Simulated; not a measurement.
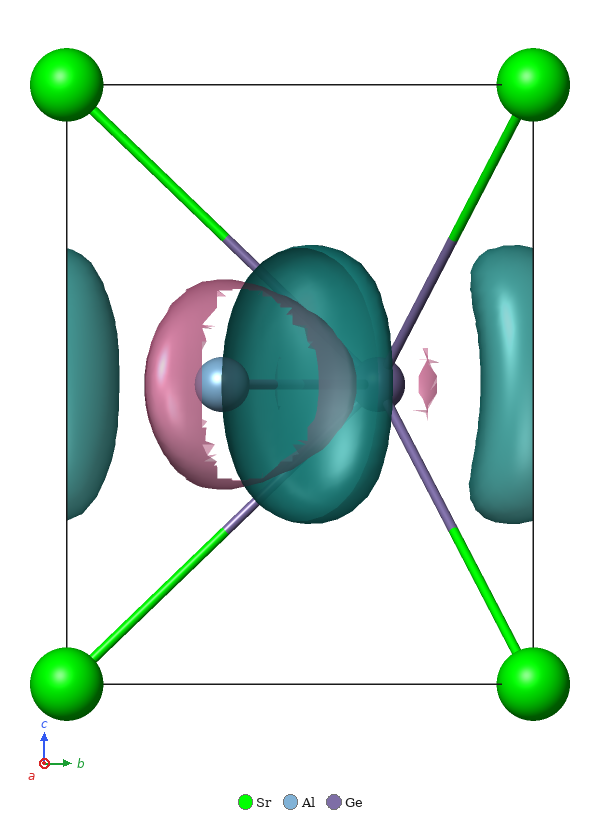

The picture shows: SrAlGe. Bonding charge density, ρ(crystal) − Σ ρ(neutral atoms): teal surfaces at +0.03 and pink ones at −0.03 e/Å³, in the conventional cell seen along the a axis (the regions close to the nuclei are left out). Cores are masked to 1.0 Å (Sr), 0.8 Å (Al) and 0.8 Å (Ge).

Space group P-6m2. The cell comes from a database of computed structures, not from a measurement.

Method: DFT PBE, scalar-relativistic, plane waves, PAW.

In a PAW calculation such maps are meaningful between the atoms, not at the nuclei.

```
Sr Al Ge
1.0
     4.29652    0.00000    0.00000
    -2.14826    3.72090    0.00000
     0.00000    0.00000    4.77902
Sr Al Ge
1 1 1
Direct
  0.00000 0.00000 0.00000
  0.66667 0.33333 0.50000
  0.33333 0.66667 0.50000
```

Q: What does the deformation density say about the bonding?

A: Al–Ge (2.48 Å): Δρ is +0.09 e/Å³ at the midpoint, where it peaks: bond charge of a polar bond.
Al–Sr (3.44 Å): Δρ is −0.006 e/Å³ at the midpoint.
Ge–Sr (3.44 Å): Δρ is about zero at the midpoint.
Over the whole cell, outside the masked cores, the largest gain, 0.1 e/Å³, lies 1.2 Å from an aluminium nucleus and 1.2 Å from a germanium one, and the largest loss, 0.04 e/Å³, lies 0.9 Å from an aluminium nucleus.
The rearranged charge, half the integral of |Δρ|, is about 0.19 e an atom.
Bader charges: Sr +1.26, Al +0.93 and Ge −2.20 e. Among metals such charges hang on how the charge between the atoms is shared out.

Cost of the run: 79 s on 1 thread of Arm Neoverse N1 (shared host), peak memory 0.42 GiB.
